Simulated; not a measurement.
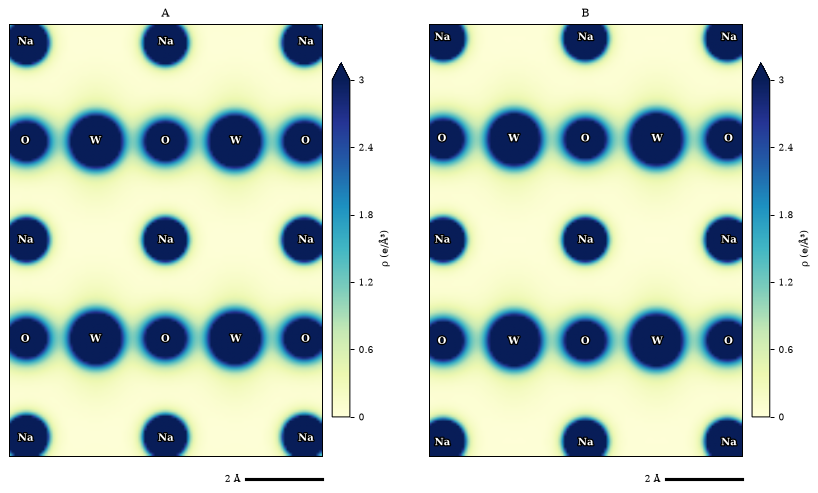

NaWO$_{3}$. The valence electron density of two cells that differ in size, on the (011) plane of each (indices in the axes of the calculation cell), at one length scale and on one colour scale: B has 11.0 Å³ an atom and A 10.3.

Space group Pm-3m; computed without spin polarisation.

The calculation used DFT r2SCAN, scalar-relativistic, plane waves, PAW.

Core electrons are frozen (PAW), and the valence fields are smoothed inside the atomic spheres.

The larger cell:

```yaml
crystal:
  lattice:
    - [3.79732, 0.00000, 0.00000]
    - [0.00000, 3.79732, 0.00000]
    - [0.00000, 0.00000, 3.79732]
  atoms:
    - { symbol: Na, position: [0.00000, 0.00000, 0.00000] }
    - { symbol: W, position: [0.50000, 0.50000, 0.50000] }
    - { symbol: O, position: [0.50000, 0.50000, 0.00000] }
    - { symbol: O, position: [0.00000, 0.50000, 0.50000] }
    - { symbol: O, position: [0.50000, 0.00000, 0.50000] }
```

The smaller cell: a = 3.715 Å, b = 3.715 Å, c = 3.715 Å, α = 90.00°, β = 90.00°, γ = 90.00°.

**What does the compression do to the bonding and the properties?**

From the larger cell to the smaller, Na–O goes from 2.69 to 2.63 Å, and the density at its midpoint from 0.08 to 0.09 e/Å³; W–O goes from 1.90 to 1.86 Å, and the density at its midpoint from 1.1 to 1.2 e/Å³; the pressure goes from 16 to 39 GPa.

Run times: of two timed runs behind this (r2SCAN single point; inputs of 5 atoms), the shorter took 13 s of wall time and the longer 14 s, on one thread of Arm Neoverse V1. Launch command: `dft run input.yaml --threads 1 --pin off --max-ram 2560MiB --backend cpu --events-out ev --progress --plain --runs-dir out`. The hosts were shared with other jobs. The program was a development build.
